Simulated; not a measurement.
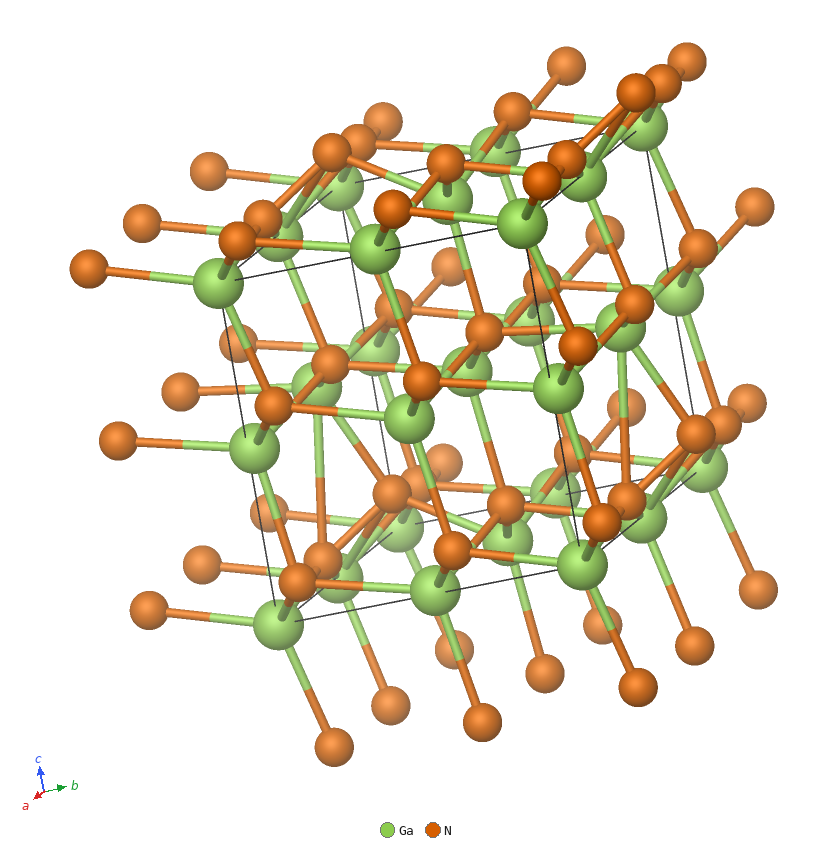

Ball-and-stick drawing of the structure, looking slightly off an axis. One simulation cell is framed, with atoms on its boundary repeated. Some neighbours outside the box are added. Cell: a = 6.433 Å, b = 6.433 Å, c = 6.433 Å, α = 60.00°, β = 60.00°, γ = 60.00°.

Chemical formula Ga$_{8}$N$_{9}$. No point symmetry survives, so the space group is P1. Counting shared atoms by their share gives 8 Ga, 9 N, or 17 atoms.

The initial geometry was a structure listed in the Materials Project, repeated into a supercell with a point defect put in. The cell was then strained or its atoms displaced on purpose. The atoms were relaxed in a fixed cell with the program, DFT PBE, scalar-relativistic, plane waves, PAW.

The PBE relaxation behind this (17 atoms in its input) took 4.7 min (wall time) on 4 threads of Intel Xeon 6975P-C (Granite Rapids), with a peak memory of 0.95 GiB. The host was shared, and the program was a development build.
